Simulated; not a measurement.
System: a (100) slab cut from Ti (Fm-3m), 16 atoms in the cell. Starting structure of the relaxation:

```xyz
16
Lattice="5.7103 0.0000 0.0000 0.0000 5.7103 0.0000 0.0000 0.0000 23.0567" Properties=species:S:1:pos:R:3 pbc="T T T"
Ti    1.4276    1.4276    8.5000
Ti    1.4276    4.2827    8.5000
Ti    4.2827    1.4276    8.5000
Ti    4.2827    4.2827    8.5000
Ti    2.8551    2.8551   10.5189
Ti    2.8551    0.0000   10.5189
Ti    0.0000    2.8551   10.5189
Ti    0.0000    0.0000   10.5189
Ti    4.2827    4.2827   12.5378
Ti    4.2827    1.4276   12.5378
Ti    1.4276    4.2827   12.5378
Ti    1.4276    1.4276   12.5378
Ti    0.0000    0.0000   14.5567
Ti    0.0000    2.8551   14.5567
Ti    2.8551    0.0000   14.5567
Ti    2.8551    2.8551   14.5567
```

Level of theory: DFT PBE+D3(BJ), scalar-relativistic, plane waves, PAW, no spin polarisation, 5×5×1 k mesh, Gaussian smearing of 0.1 eV.

What does the potential across the slab give for the work function?

The work function is 4.13 eV on the top face and 4.12 eV on the bottom face. The two vacuum levels nearly agree, so the slab has next to no dipole along its normal. The outermost atoms are 6.1 Å apart, which leaves 17.0 Å of vacuum in a cell 23.1 Å high.

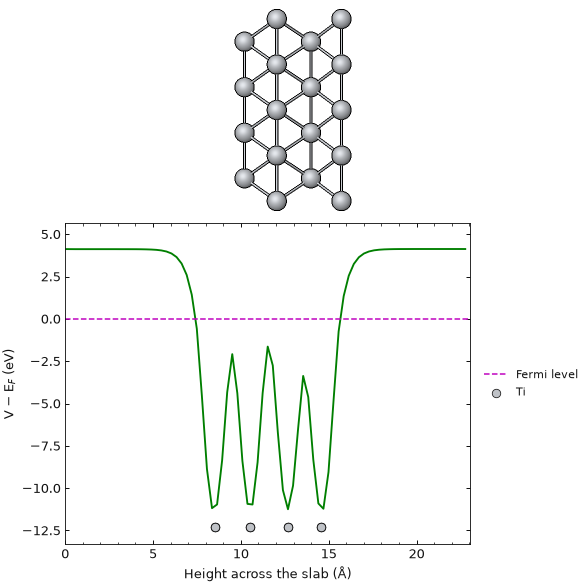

Plane-averaged electrostatic potential energy of an electron across the slab; circles at the bottom mark the heights of the atoms (positions after relaxation). The structure is drawn too.

A run of the PBE+D3(BJ) relaxation behind this (16 atoms in its input) took 27 s on 4 threads of AMD EPYC 9R45 (Zen 5), with a peak memory of 2 GiB. Command: `dft run input.yaml --threads 4 --pin off --max-ram 10240MiB --backend cpu --events-out ev --progress --plain --runs-dir out`. The host was shared, so the time is rough. The program was a development build.
